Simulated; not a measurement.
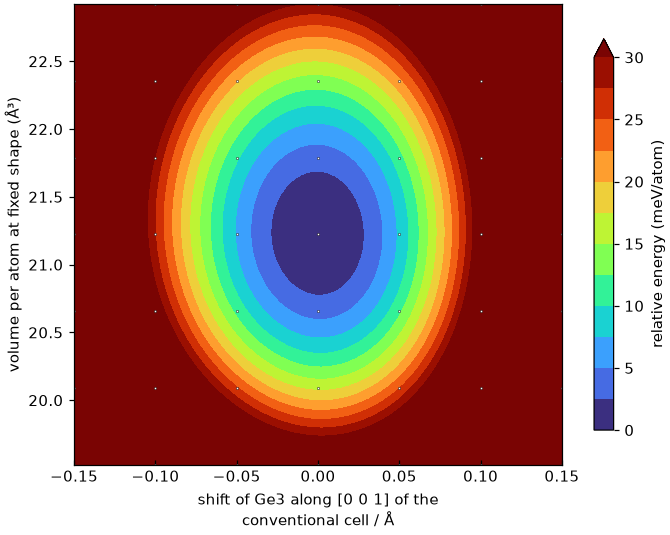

SiGe (P6_3mc, No. 186; 4 atoms in the cell). The energy is mapped over a free internal coordinate and the cell. The first coordinate is: shift of Ge3 along [0 0 1] of the conventional cell, Cartesian (0 0 1), its symmetry partners moved as symmetry demands (measured in the relaxed cell); the second: volume per atom at fixed shape. Nothing is relaxed (all other coordinates fixed). The grid has 7 × 7 points. Points are written as (first, second). Energies are in meV/atom, from the lowest grid point. The band gap closes in part of the range. Theory: DFT PBEsol, scalar-relativistic, plane waves, PAW. Settings: cutoff 420 eV, k-mesh 12×12×6 in the order of the run's cell vectors, gaussian smearing 0.03 eV, no spin polarisation.

The picture shows filled contours, dots at the grid points, one colour for all values above the top of the scale. Between grid points the surface is interpolated.

> Estimate the position of the minimum and the force constants in these coordinates.

The interpolated minimum is at the first coordinate ≈ 0.000 Å, volume per atom at fixed shape ≈ 21.22 Å³. The curvatures there are about 24 eV/Å² and 0.095 eV/(Å³)², with a cross term of about 0.04 eV/(Å·Å³) (per cell of 4 atoms). Round the minimum the two coordinates are nearly uncoupled.

PAW datasets: the set soft_1.

Timing: the run behind this (4 atoms in its input) took 12 min of wall time on one thread of Intel Xeon Platinum 8259CL (Skylake/Cascade Lake). The command was `dft run input.yaml --threads 1 --pin off --max-ram 2048MiB --backend cpu --events-out ev --progress --plain --runs-dir out`. The host was shared with other jobs. The program was a development build.
